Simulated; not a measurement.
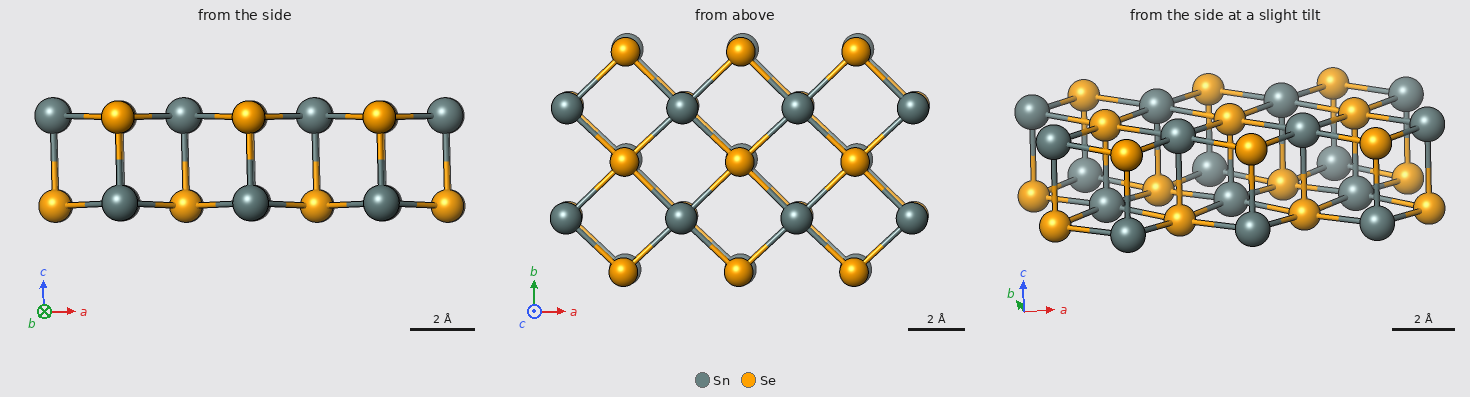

A ball-and-stick picture of a periodic sheet, seen from the side, from above and from the side at a slight tilt. The surface normal points up in side views; the vacuum is left out. 3×2 cells are drawn in the plane, with atoms at the edges repeated.

The cell holds 2 Sn, 2 Se.

Q: Give the termination of both faces.

A: The top face ends in Se and Sn, the bottom face in Se and Sn. The two faces are alike.

Q: What is the thickness of the slab?

A: About 2.9 Å from the lowest to the highest atom.

Q: Go down through the slab and list the planes.

A: Two planes: SnSe / SnSe.

Q: Give the coordination of the atoms.

A: Each Sn atom is coordinated by five Se in a distorted square pyramidal arrangement at about 2.7 to 2.9 Å. About every Se there are five Sn in a distorted square pyramidal arrangement at about 2.7 to 2.9 Å. The contacts within bonding distance build SnSe layers parallel to the surface.

Source of the structure: a structure listed in the Materials Project. The cell was then strained or its atoms displaced on purpose. The program was used for an electronic-structure calculation on it.

The LDA single point behind this (4 atoms in its input) took 33 s of wall time on 2 threads of Intel Xeon at 2.7 GHz, with a peak memory of 0.65 GiB. Command: `dft run input.yaml --threads 2 --pin off --max-ram 5120MiB --backend cpu --events-out ev --progress --plain --runs-dir out`. The host was shared, and the program was a development build.
